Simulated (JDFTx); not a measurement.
**Energy of TaN along an even scaling of the cell**

System: TaN (Fm-3m, 2 atoms in the cell).
Method: Kohn-Sham DFT of a periodic cell, PBEsol, PseudoDojo-SR-PBEsol-0.4.1-standard, no spin polarisation (JDFTx 1.7.0 (patched build)).

The 7 runs differ only in the geometry, by an even scaling of the cell at fixed fractional positions. The structure derives from a Materials Project entry.

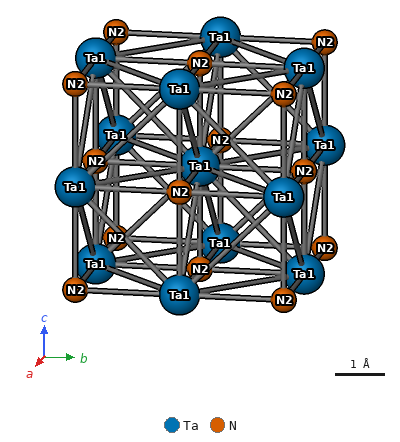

Figure 1. The structure of run 4 (ball-and-stick view of the cell 4 times as large as that of the calculation, set on its symmetry axes, seen slightly off an axis; atoms are numbered from 1 in the order of the input). An atom can appear more than once, as a periodic image.

### Input of run 4
```
lattice \
    0.0000000000     4.1787948431     4.1787948431 \
    4.1787948431     0.0000000000     4.1787948431 \
    4.1787948431     4.1787948431     0.0000000000
coords-type Lattice
ion Ta     0.5000000000     0.5000000000     0.5000000000 1
ion N      0.0000000000     0.0000000000     0.0000000000 1

ion-species pseudo/Ta.upf
ion-species pseudo/N.upf
elec-cutoff 42 336
elec-ex-corr gga-PBEsol
kpoint-folding 10 10 10
elec-smearing Fermi 0.0018374661
elec-n-bands 15
electronic-SCF nIterations 100 energyDiffThreshold 1e-09
electronic-minimize nIterations 30 energyDiffThreshold 1e-7
forces-output-coords Cartesian

dump-name run.$VAR
dump End Ecomponents EigStats BandEigs Kpoints Forces Stress ElecDensity Dtot KEdensity
```

Command:
```bash
jdftx -c 1 -i TaN.in -o TaN.out
```

Lattice vectors (Å) and fractional positions of run 4:
```
   0.000000    2.211323    2.211323
   2.211323    0.000000    2.211323
   2.211323    2.211323    0.000000
Ta  0.500000  0.500000  0.500000
N   0.000000  0.000000  0.000000
```

Run 3 differs from it as follows:
```diff
-    0.0000000000     4.1787948431     4.1787948431 \
-    4.1787948431     0.0000000000     4.1787948431 \
-    4.1787948431     4.1787948431     0.0000000000
+    0.0000000000     4.1507483951     4.1507483951 \
+    4.1507483951     0.0000000000     4.1507483951 \
+    4.1507483951     4.1507483951     0.0000000000
```

### Results, with one run withheld

| run | volume per atom (Å³) | free energy per atom, from the lowest run given (meV) | pressure (GPa) |
| --- | --- | --- | --- |
| 1 | 10.164 | 8.84 | 10.65 |
| 2 | 10.381 | 0.00 | 2.57 |
| 3 | 10.597 | ? | ? |
| 4 | 10.813 | 12.20 | −11.12 |
| 5 | 11.030 | 31.17 | −16.90 |
| 6 | 11.246 | 57.51 | −22.06 |
| 7 | 11.462 | 90.44 | −26.66 |

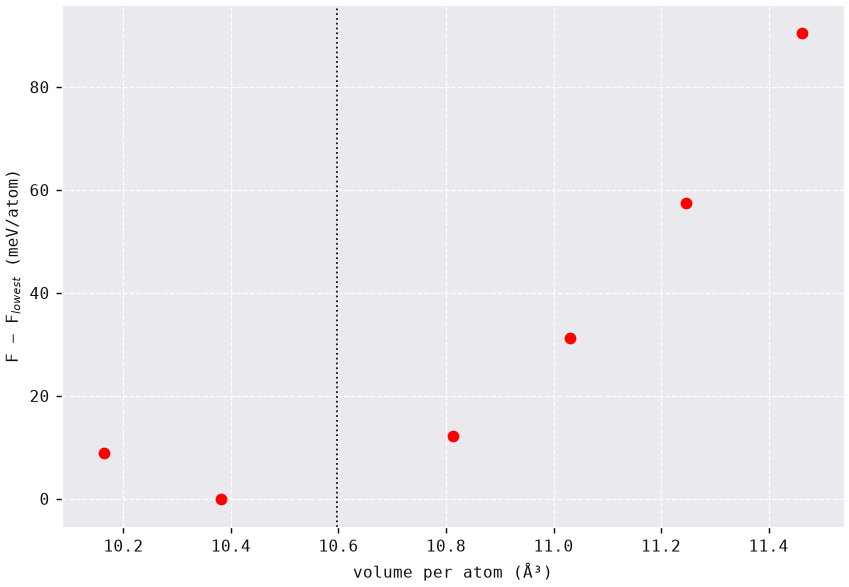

Figure 2. Free energy per atom of the runs given; the dotted line marks run 3.

Fit the runs given and predict run 3.

A cubic polynomial in V^(−2/3) (the Birch–Murnaghan form), fitted to the 6 runs given, misses them by at most 0.02 meV per atom. With x = V^(−2/3) − 0.20425 Å⁻², it reads F = 13.611 − 5784.9 x + 5.8752e+05 x² + 4.4905e+05 x³ (meV per atom). At run 3 it gives 1.50 meV per atom, and the run itself gives 1.48. The slope of the fit gives a pressure −dF/dV of −4.64 GPa there, and the run prints −4.66 GPa. The fit has its minimum at 10.455 Å³ per atom, where V d²F/dV² gives 354 GPa: the bulk modulus at this level, since symmetry fixes the shape and the positions.

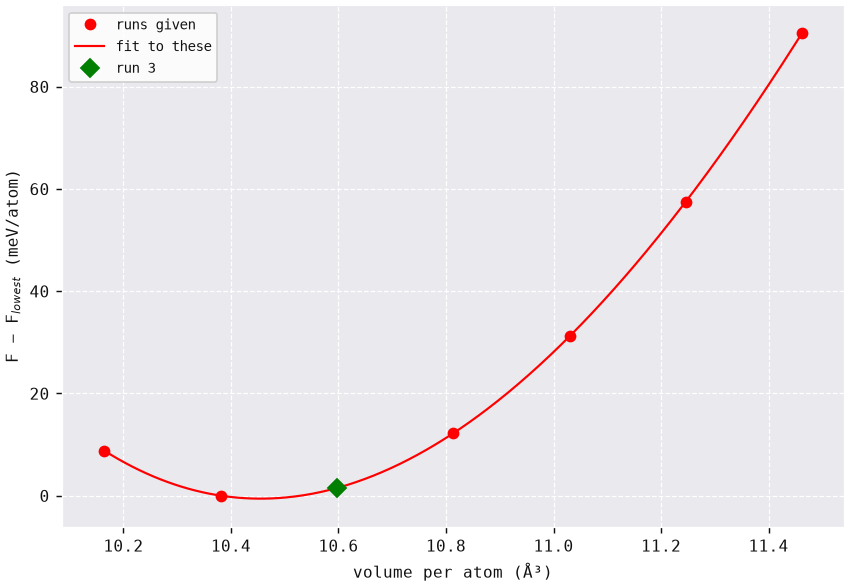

Figure 3. The fit and the withheld run.

### Some lines of the output (run 3)
```
[...]
unit cell volume = 143.024
     Etot =      -69.1547057400667313
        F =      -69.1549151603453964
	HOMO-LUMO gap: +0.004607
	Optical gap  : +0.012389 at state 12 ( [ +0.000000 +0.100000 -0.300000 ] spin 0 )
```

Notes: Spin–orbit coupling is left out, which matters for Ta.

Run times: 7 timed runs behind this (PBEsol equation of state; inputs of 2 atoms) took 64 to 70 s of wall time each (median 68 s), on one thread of Intel Xeon Platinum 8259CL (Skylake/Cascade Lake). The hosts were shared with other jobs, which can slow a run.
